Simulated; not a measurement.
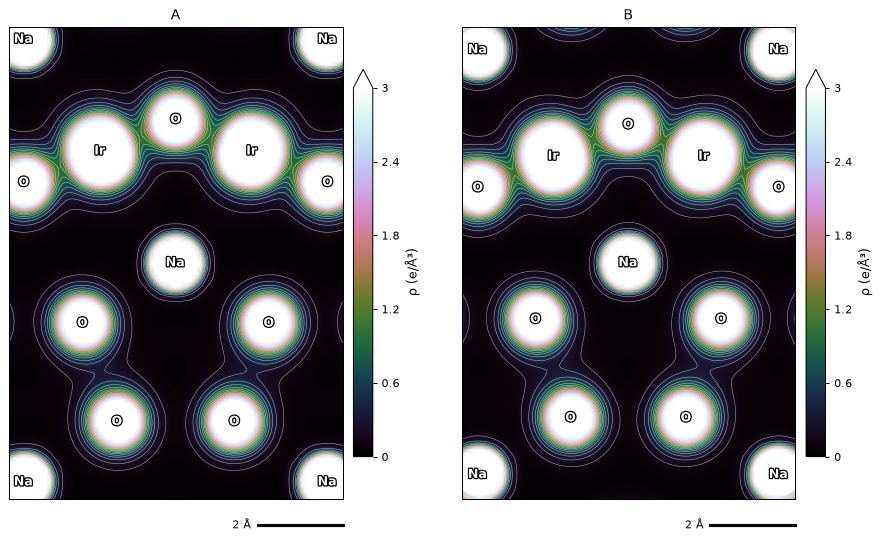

NaIrO3. The valence pseudo-density of two cells that differ in size and shape, on the (110) plane of each (indices in the axes of the calculation cell), at one length scale and on one colour scale; one has 10.9 and the other 11.5 Å³ an atom.

Space group Cmcm; a cell that goes back to a database of computed crystals (as listed there, or changed since), not necessarily the ambient phase; computed without spin polarisation.

Method: DFT PBEsol, scalar-relativistic, plane waves, PAW.

Which is the denser cell? Describe the effect of the change.

Answer. Panel B is the smaller cell, by 6 % in volume. From the larger cell to the smaller, one Na–O contact goes from 2.62 to 2.56 Å, and the density at its midpoint from 0.09 to 0.1 e/Å³; Ir–O goes from 1.94 to 1.92 Å; the pressure goes from −2.5 to 3.1 GPa.

Of two timed runs behind this (PBEsol fixed-volume relaxation; inputs of 10 atoms), the shorter needed 3 min of wall time and the longer 3.3 min, on 2 threads of Intel Xeon Platinum 8259CL (Skylake/Cascade Lake). The hosts were shared with other jobs. The program was a development build.
